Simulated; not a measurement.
System: SrHfO$_{3}$.

```
Sr Hf O
1.0
    -4.11806    0.00000    0.00000
     0.00000    0.00000   -4.11806
     0.00000   -3.91422    0.00000
Sr Hf O
1 1 3
Direct
  0.50000 0.50000 0.50000
  0.00000 0.00000 0.00000
  0.50000 0.00000 0.00000
  0.00000 0.00000 0.50000
  0.00000 0.50000 0.00000
```

Space group P4/mmm; started from the measured structure prototype, which need not be the ambient phase; changed on purpose from its base cell (uniaxial y strain -5.0%); computed pressure about 15 GPa in this cell.

Level of theory: DFT, PBE, plane waves, PAW.

What will maps of the valence pseudo-density and electron localisation function show?

Sr–O (2.84 Å): ρ is about 0.13 e/Å³ halfway; the ELF is about 0.05 at the midpoint; an ionic contact with no shared pair.
Hf–O (2.06 Å): ρ at the midpoint is about 0.82 e/Å³; the ELF peaks at about 0.85 in the valence shell of O, 0.6 Å from its nucleus, and drops to about 0.15 between the two atoms: no shared electron pair shows on this line.

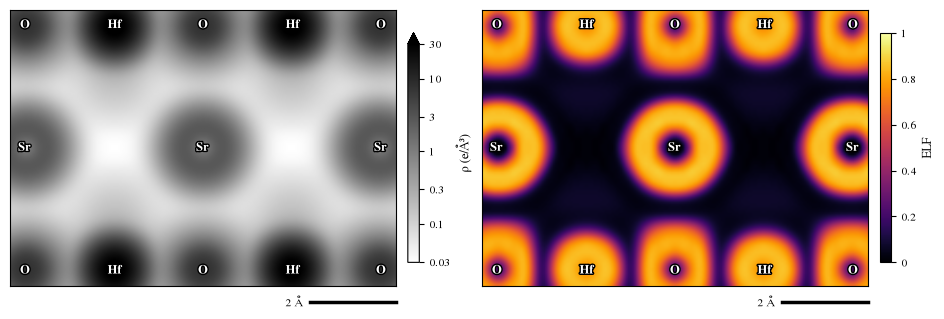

Computed valence pseudo-density and electron localisation function on the (011) plane of the conventional cell, in this order. 

Cost: the PBE single point behind this (5 atoms in its input) took 2.4 s of wall time on 4 threads of Arm Neoverse V1, with a peak memory of 0.41 GiB. The command was `dft run input.yaml --threads 4 --pin off --max-ram 4608MiB --backend cpu --events-out ev --progress --plain --runs-dir out`. The host was shared, and the program was a development build.
